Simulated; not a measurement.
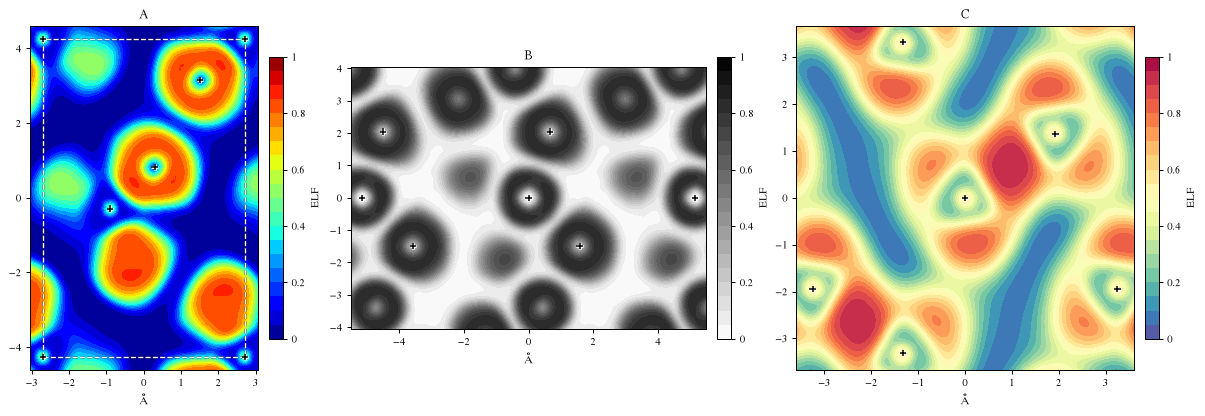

The ELF of 3 systems, each on a plane through atoms (crosses mark nuclei in the plane).

All numbers below come from an electronic-structure code, DFT, PBE, plane-wave PAW, default files, scalar-relativistic, frozen cores.

System 1: SiO2, the (110) plane of the conventional cell. Space group P3₁21; computed pressure about 2 GPa in this cell.

```
CELL_PARAMETERS angstrom
4.91580 0.00000 0.00000
-2.45790 4.25721 0.00000
0.00000 0.00000 5.40910
ATOMIC_POSITIONS crystal
Si 0.53378 0.00000 0.33333
Si 0.00000 0.53378 0.66667
Si 0.46622 0.46622 0.00000
O 0.13606 0.40962 0.88695
O 0.59038 0.72644 0.22029
O 0.27356 0.86394 0.55362
O 0.40962 0.13606 0.11305
O 0.72644 0.59038 0.77971
O 0.86394 0.27356 0.44638
```

System 2: ZrO2, the (011̄) plane of the conventional cell. Space group P2₁/c; computed pressure about 5 GPa in this cell.

System 3: Si, the (010) plane of the conventional cell. Space group Ibca; computed pressure about 3 GPa in this cell.

Q: Which map belongs to which system?

A: Panel A is system 1, SiO2: the plane holds Si and O. Si–O (1.63 Å): the ELF peaks at about 0.85 between the atoms: a polar covalent bond. Panel B is system 2, ZrO2: the plane holds Zr and O. Zr–O (2.17 Å): the ELF peaks at about 0.85 in the valence shell of O, 0.6 Å from its nucleus, and drops to about 0.20 between the two atoms; no localised pair shows between them. Panel C is system 3, Si: the plane holds Si. Si–Si (2.36 Å): the ELF peaks at about 0.95 between the atoms.

Time and hardware: 3 timed runs behind this (inputs of 8 to 12 atoms) took 24 s to 3.5 min of wall time each, on one thread of Intel Xeon Platinum 8259CL (Skylake/Cascade Lake) or Intel Xeon at 2.5 GHz (Skylake/Cascade Lake). Launch command: `dft run input.yaml --threads 1 --pin off --max-ram 3072MiB --backend cpu --events-out ev --progress --plain --runs-dir out`. The hosts were shared, and the program was a development build.
